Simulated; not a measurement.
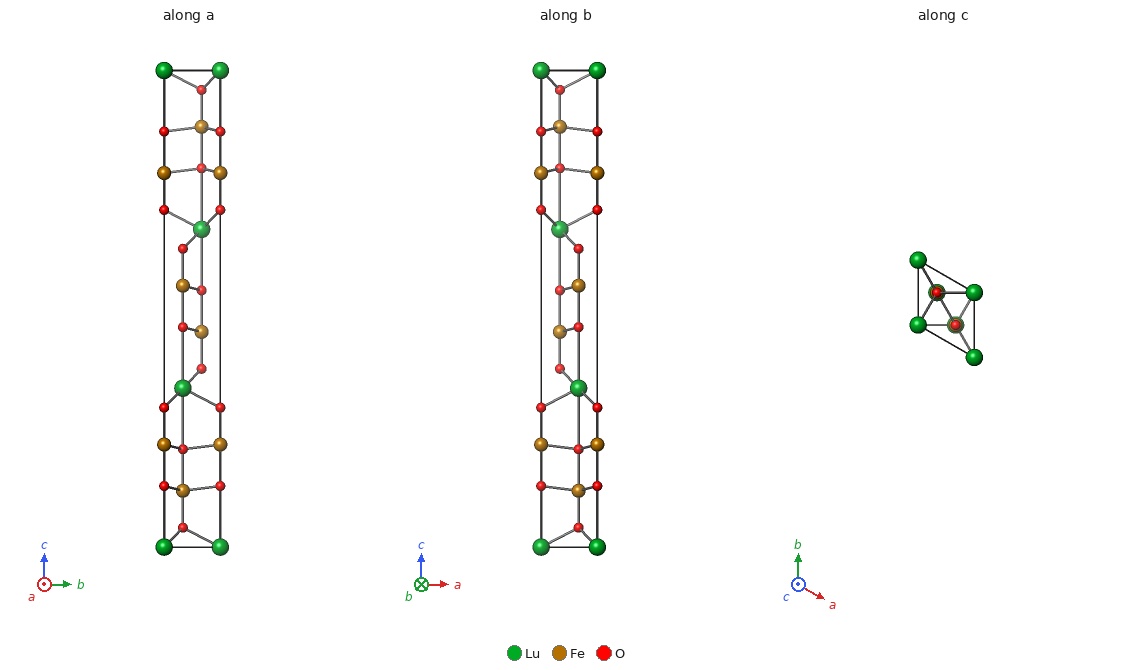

View along the a axis, along the b axis and along the c axis, drawn as a ball-and-stick model. Atoms at the boundary of the conventional unit cell (the box) are drawn once for each face, edge or corner they touch.

Cell parameters: a = 3.420 Å, b = 3.420 Å, c = 25.127 Å, α = 90.00°, β = 90.00°, γ = 120.00°.

Bond cut-offs: Fe–O up to 2.48 Å, Lu–O up to 3.29 Å (cut-off distances).

The composition is LuFe$_{2}$O$_{4}$.

Give the crystal system and centring.

Rhombohedral (trigonal R) lattice; the crystal system is trigonal.

How many neighbours does Fe have, and of what kind?

Five O in a distorted trigonal bipyramidal arrangement at about 1.9 to 2.2 Å.

What extended units do the bonds make?

The bonds build a three-dimensional framework.

What is drawn is a structure as deposited in the Crystallography Open Database, scaled to 98.2 % of the listed volume; it hasn't been relaxed. It went into a calculation with the program.

Run time: the run behind this (14 atoms in its input) took 2.9 min (wall time) on 2 threads (processor not recorded). The program was a development build.
